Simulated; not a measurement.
System: AlBO₃, space group R-3c (No. 167).

The given structure:
```
CELL_PARAMETERS angstrom
2.23765 1.29191 4.57945
-2.23765 1.29191 4.57945
0.00000 -2.58381 4.57945
ATOMIC_POSITIONS crystal
Al 0.50000 0.50000 0.50000
Al 0.00000 0.00000 0.00000
B 0.75000 0.75000 0.75000
B 0.25000 0.25000 0.25000
O 0.75000 0.44125 0.05875
O 0.44125 0.05875 0.75000
O 0.94125 0.25000 0.55875
O 0.25000 0.55875 0.94125
O 0.55875 0.94125 0.25000
O 0.05875 0.75000 0.44125
```

Calculation: Born effective charges by linear response at the zone centre, in units of the proton charge, Cartesian axes of the given cell; DFT, PBEsol, plane waves, PAW. Level: PBEsol, no spin polarisation.

- periodic directions: 3
- potentials: PAW
- wave cutoff: 420 eV
- k mesh: 6×6×6

Describe the result: the mean Born effective charge of each atom. The cases: Al 1; Al 2; B 1; B 2; O 1; O 2; O 3; O 4; O 5; O 6.

Al 1 and Al 2 share the largest size, 3.18 e, and the charges add up to 0.00 e. B 1 and B 2 are equally anisotropic; for B 1: its diagonal components run from 1.30 to 2.75 e.

```
atom  mean Born effective charge (e)  Born charge xx (e)  Born charge zz (e)
Al 1                            3.18               3.220               3.097
Al 2                            3.18               3.220               3.097
 B 1                            2.27               2.746               1.305
 B 2                            2.27               2.746               1.305
 O 1                           -1.82              -1.799              -1.468
 O 2                           -1.82              -2.368              -1.468
 O 3                           -1.82              -1.799              -1.468
 O 4                           -1.82              -1.799              -1.468
 O 5                           -1.82              -2.368              -1.468
 O 6                           -1.82              -1.799              -1.468
```

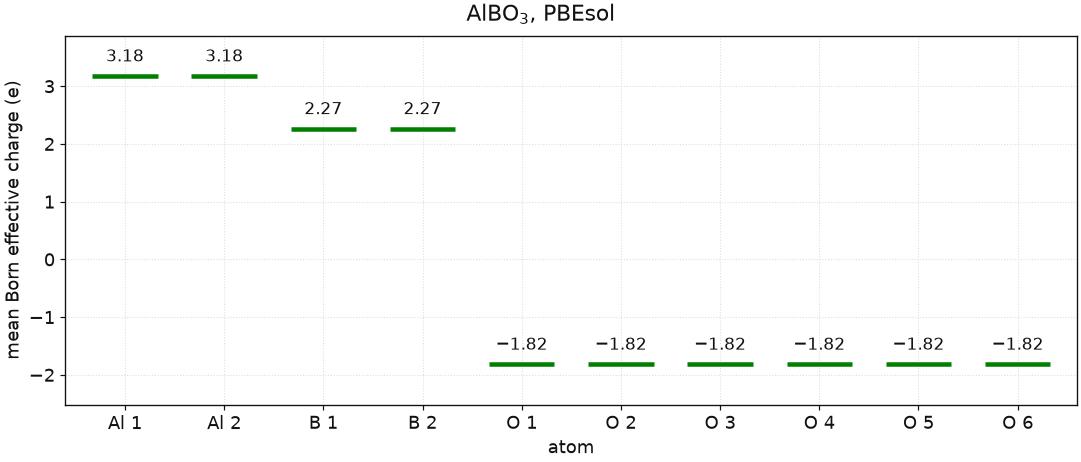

Run time: the PBEsol phonon run behind this took 2.7 min (wall time) on 4 threads of Intel Xeon at 2.5 GHz (Skylake/Cascade Lake), with a peak memory of 1.4 GiB. Command: `dft run input.yaml --threads 4 --pin off --max-ram 6451MiB --backend cpu --events-out ev --progress --plain --runs-dir out`. The host was shared, so the time is rough. The program was a development build.
